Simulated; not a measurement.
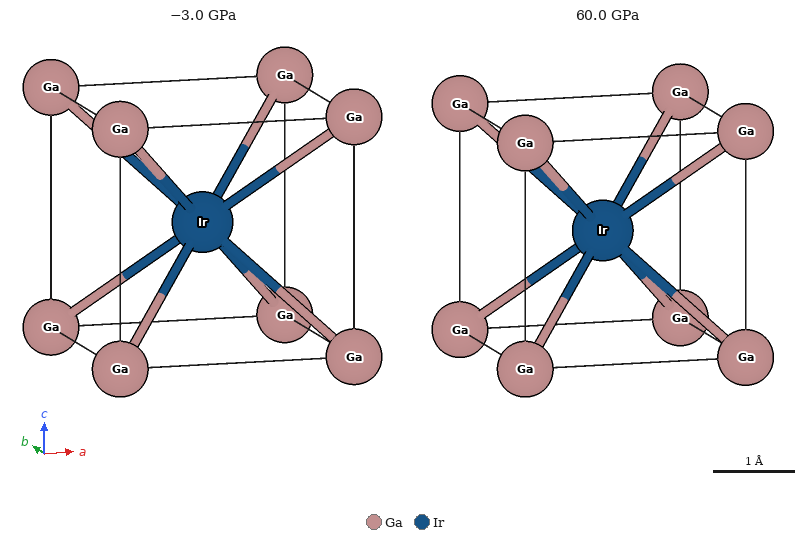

Crystalline GaIr (set up in Pm-3m), relaxed (cell and atoms) at several target pressures. The picture shows the first and the last member. Style: ball-and-stick. Shown: the cell of the calculation, slightly off an axis.

Computed with an electronic-structure code: DFT PBEsol, scalar-relativistic, plane waves, PAW. Settings: plane-wave cutoff 420 eV; k-point mesh 14 × 14 × 14; occupations gaussian; smearing width 0.1 eV; no spin polarisation; cell and atoms relaxed; force threshold 0.008 eV/Å.

| pressure (GPa) | volume (Å³/atom) | a (Å) |
| --- | --- | --- |
| −3.0 | 13.944 | 3.033 |
| 0.0 | 13.765 | 3.020 |
| 3.0 | 13.602 | 3.008 |
| 8.0 | ? | ? |
| 15.0 | 13.045 | 2.966 |
| 30.0 | 12.495 | 2.924 |
| 60.0 | 11.679 | 2.859 |

Q: Fill in the missing row.

A: Murnaghan's form V = V₀(1 + B′P/B₀)^(−1/B′), with V₀ = 13.765 Å³ from the row at zero pressure, fits the other rows with B₀ = 247 GPa and B′ = 4.51 (largest miss 0.006 Å³). At 8.0 GPa it gives 13.765 × (1 + 4.51 × 8.0/247)^(−1/4.51) = 13.355 Å³ per atom. The calculation gives 13.353 Å³/atom (a = 2.989 Å). The estimate is 0.002 Å³/atom too high. From the first member to the last: Ga–Ir 2.626 → 2.476 Å.

The whole series:

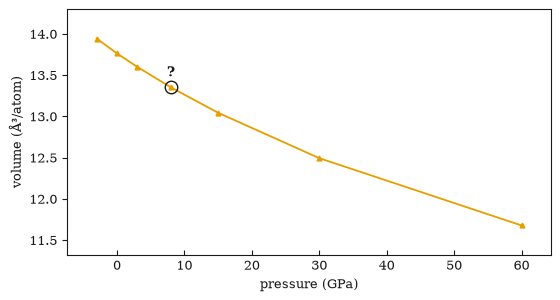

Each member starts from this one structure; whether another phase lies lower wasn't checked.

Run times: 7 of the runs behind this (inputs of 2 atoms) took 14 to 24 s of wall time each (median 15 s), on one thread of Arm Neoverse V1. Among them: PBEsol cell relaxation, 21 s. Launch command: `dft run input.yaml --threads 1 --pin off --max-ram 2560MiB --backend cpu --events-out ev --progress --plain --runs-dir out`. The hosts were shared with other jobs. The program was a development build.
